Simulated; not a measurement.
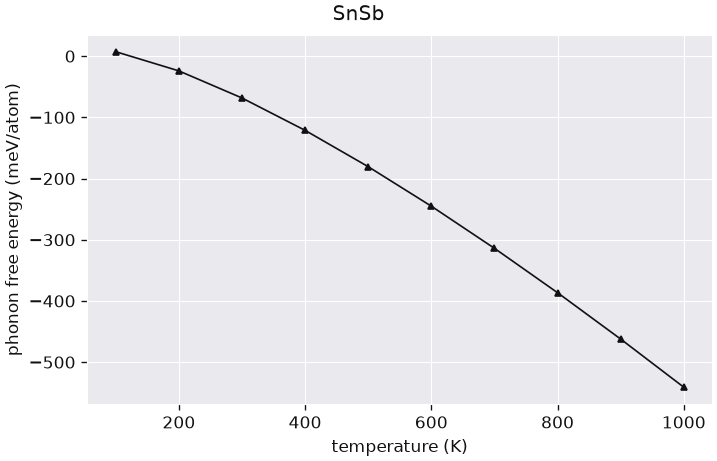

Plotted: phonon free energy against temperature for SnSb, space group R-3m (No. 166).

Starting cell:
```cif
data_structure
_symmetry_space_group_name_H-M 'P 1'
_symmetry_Int_Tables_number 1
_cell_length_a 4.3287
_cell_length_b 4.3287
_cell_length_c 4.3287
_cell_angle_alpha 59.326
_cell_angle_beta 59.326
_cell_angle_gamma 59.326
_cell_volume 56.47
loop_
_atom_site_label
_atom_site_type_symbol
_atom_site_fract_x
_atom_site_fract_y
_atom_site_fract_z
_atom_site_occupancy
Sn1 Sn 0.00000 0.00000 0.00000 1
Sb1 Sb 0.50000 0.50000 0.50000 1
```

Method: plane-wave density functional theory, PAW datasets, Gaussian smearing 0.15 eV: harmonic lattice thermodynamics at fixed volume from displacements in the supercell given; kB is Boltzmann's constant. Level: PBEsol, no spin polarisation.

PAW set soft_2; wave cutoff 420 eV; symmetry use detected; k mesh of unit cell 10×10×10; supercell (2, 2, 2).

From this curve and the settings, what does the calculation give for the phonon entropy and phonon heat capacity at the same points?

The phonon entropy rises from 2.581 kB/atom at temperature 100 K to 9.282 kB/atom at 1000 K. The phonon heat capacity rises from 2.602 kB/atom at temperature 100 K to 2.995 kB/atom at 1000 K.

```tsv
temperature (K)	phonon entropy (kB/atom)	phonon heat capacity (kB/atom)
100	2.581	2.602
200	4.506	2.892
300	5.692	2.951
400	6.544	2.972
500	7.209	2.982
600	7.753	2.988
700	8.214	2.991
800	8.613	2.993
900	8.966	2.994
1000	9.282	2.995
```

Caveats: a metal or a gap under 0.1 eV, low and unstable modes depend on mesh and smearing.

Run time: the PBEsol phonon run behind this took 36 s of wall time on 4 threads of AMD EPYC 9R45 (Zen 5), with a peak memory of 3.1 GiB. Launch command: `dft run input.yaml --threads 4 --pin off --max-ram 7168MiB --backend cpu --events-out ev --progress --plain --runs-dir out`. The host was shared, and the program was a development build.
